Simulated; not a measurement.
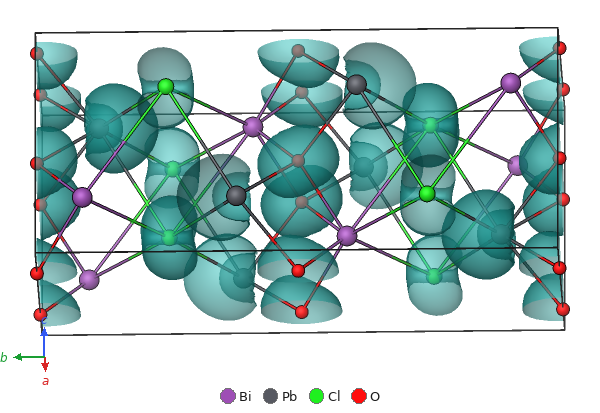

*BiPbClO2. Density of the Kohn–Sham states from −0.6 to 0.0 eV about the valence-band maximum (the top of the valence band), scaled to one electron a cell: teal surface at 0.01 1/Å³, in the conventional cell seen at an oblique angle.*

Space group Cmcm; not relaxed (largest force 0.9 eV/Å); the calculation finds a residual pressure of about −3 GPa at this fixed cell. Spin-orbit coupling, left out here, splits and shifts the levels of such heavy elements, by tenths of an eV up to several eV.

Method: DFT PBEsol, scalar-relativistic, plane waves, PAW.

The plotted fields are those of the smooth pseudo-waves, so they aren't physical inside the PAW spheres.

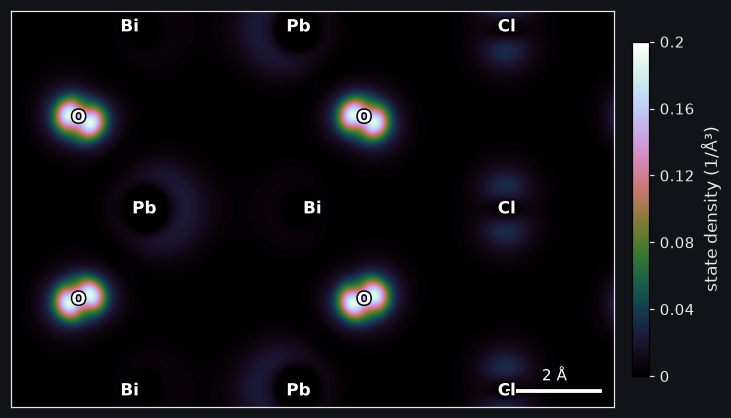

Second picture: a map on the (101̄) plane of the conventional cell.

Question: Which atoms and orbitals make up these states?

Answer: Projected on a minimal set of atomic orbitals (Löwdin), they are O 2p (55 %), Cl 3p (20 %) and Pb 6s (15 %).
- In space (atomic cells sized by Bader volumes) the density divides as O about 55 %, Cl about 20 %, Pb about 20 % and Bi little.
- It nearly vanishes midway along the shortest O–Pb contact.
- Little of the density lies between the atoms' surroundings.

Run times: of two timed runs behind this (inputs of 10 atoms), the shorter needed 25 s of wall time and the longer 58 s, on 2 threads of Arm Neoverse V1. Launch command: `dft run input.yaml --threads 2 --pin off --max-ram 4096MiB --backend cpu --events-out ev --progress --plain --runs-dir out`. The hosts were shared, so the times are rough. The program was a development build.
